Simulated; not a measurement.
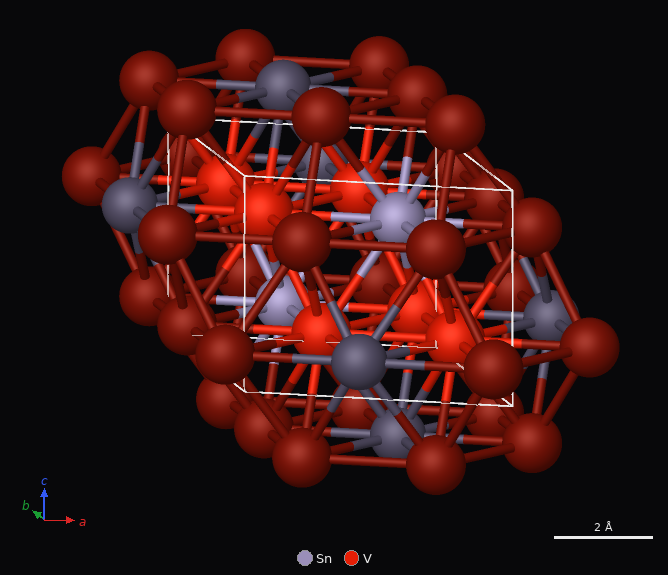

A ball-and-stick rendering, viewed slightly off an axis. The parallelepiped is the conventional unit cell. Periodic images bonded to atoms of the box are shown as well, in fainter colours.

A stick is drawn for Sn–V up to 3.14 Å, V–V up to 3.15 Å (cut-off distances).

> Determine the stoichiometry.

V3Sn. The cell holds 6 V, 2 Sn, counting shared atoms by their share.

> Which crystal system and lattice type is this?

Primitive hexagonal.

> Name the space group.

P6_3/mmc (No. 194), with Sn on 2c and V on 6h.

> What does the coordination shell of Sn look like?

Twelve V in an anticuboctahedral arrangement at about 2.8 Å.

> How many neighbours does V have, and of what kind?

Each V has eight V and four Sn in an anticuboctahedral arrangement (about 2.8 Å to V, 2.8 Å to Sn).

> What extended units do the bonds make?

The bonds build a three-dimensional framework.

Provenance: a structure as deposited in the Crystallography Open Database. Earlier steps of the study may have refined or changed the cell and positions. It went into a calculation with the program.

At this level of theory the cell isn't at rest (stretched, at -6 GPa and force components up to 1.1 eV/Å), so its distances can differ from those at equilibrium, the more so the softer the solid.

Cost: the run behind this (8 atoms in its input) took 32 s (wall time) on 4 threads of Arm Neoverse V1, with a peak memory of 1.1 GiB. The command was `dft run input.yaml --threads 4 --pin off --max-ram 9216MiB --backend cpu --events-out ev --progress --plain --runs-dir out`. The host was shared with other jobs. The program was a development build.
